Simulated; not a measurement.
The structure in question:

```yaml
crystal:
  lattice:
    - [3.74140, 0.00000, 0.00000]
    - [-1.87070, 3.24015, 0.00000]
    - [0.00000, 0.00000, 4.76420]
  atoms:
    - { symbol: Pt, position: [0.00000, 0.00000, 0.00000] }
    - { symbol: Se, position: [0.33333, 0.66667, 0.26477] }
    - { symbol: Se, position: [0.66667, 0.33333, 0.73523] }
```

### Characterise the structure given above.

The stoichiometry is PtSe₂. The space group is P-3m1 (No. 164); the lattice is primitive hexagonal. It belongs to the family called cadmium iodide (CdI₂, 1T) type. Counting shared atoms by their share gives 1 Pt, 2 Se, or 3 atoms. The polyhedra are PtSe6 octahedra; they share edges. Pt is linked to six Se in a distorted octahedral arrangement at 2.50 Å. The Se atoms are each bonded to three Pt in a trigonal pyramidal arrangement at 2.50 Å. The bonds build PtSe2 layers parallel to (001).

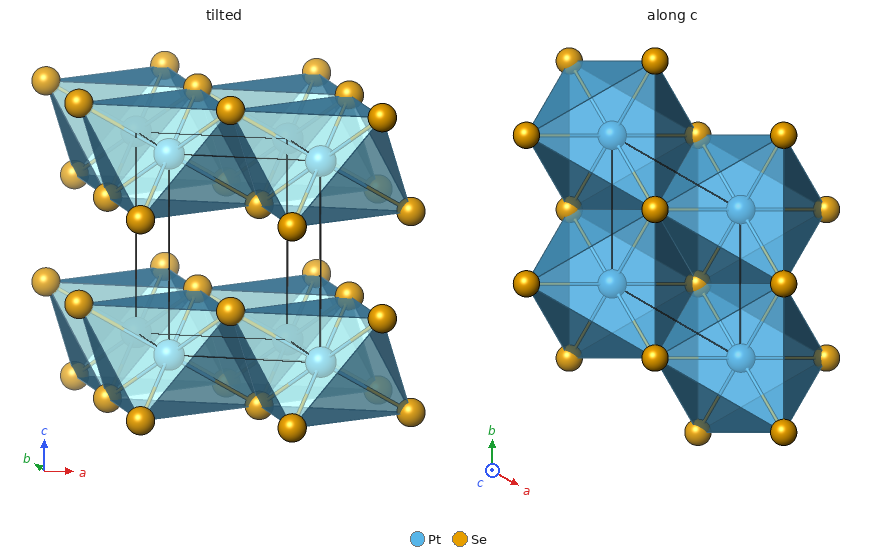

Polyhedral drawing of the structure, looking slightly off an axis and along the c axis. One conventional unit cell is outlined, and atoms on its boundary appear in each equivalent place. Some neighbours outside the box are added. Colours: platinum blue, selenium orange.

The structure comes from a structure as deposited in the Crystallography Open Database. Relaxation method: DFT LDA, scalar-relativistic, plane waves, PAW.

A run of the LDA cell relaxation behind this (3 atoms in its input) took 49 s of wall time on one thread of Intel Xeon Platinum 8259CL (Skylake/Cascade Lake), with a peak memory of 0.52 GiB. Command: `dft run input.yaml --threads 1 --pin off --max-ram 3072MiB --backend cpu --events-out ev --progress --plain --runs-dir out`. The host was shared, and the program was a development build.
